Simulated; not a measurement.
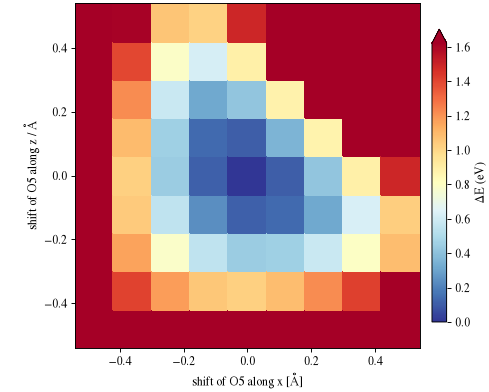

Energy landscape of ZnO₂ (Pa-3, No. 205; 12 atoms in the cell). One atom moved over a plane, all else fixed (x, y and z along the cube axes). First axis: shift of O5 along x. Second axis: shift of O5 along z. Nothing is relaxed (all other atoms fixed). The scan uses a 9 × 9 grid; 73 points were computed and 8 follow by symmetry. Points are written as (first, second). Energies are in eV per cell, from the lowest grid point. The band gap closes in part of the range. These are results of an electronic-structure code, DFT LDA, scalar-relativistic, plane waves, PAW, not measurements. Settings: cutoff 420 eV, k-mesh 6×6×6, gaussian smearing 0.05 eV, no spin polarisation.

Drawn: one coloured cell a grid point, one colour for all values above the top of the scale. 

### What does the map say about the system?

The lowest grid point is at (0.00 Å, 0.00 Å). It is the only kind of minimum in the scanned range. The highest grid point, (0.48 Å, 0.48 Å), lies 8.97 eV above the lowest. Fitted over the points near the minimum, the curvatures are about 9.3 and 20 eV/Å² along the soft and the stiff direction.

Time for the 73 points that were run: 30 min on 4 threads of Arm Neoverse V2, on a shared host.

PAW datasets: the set soft_1.
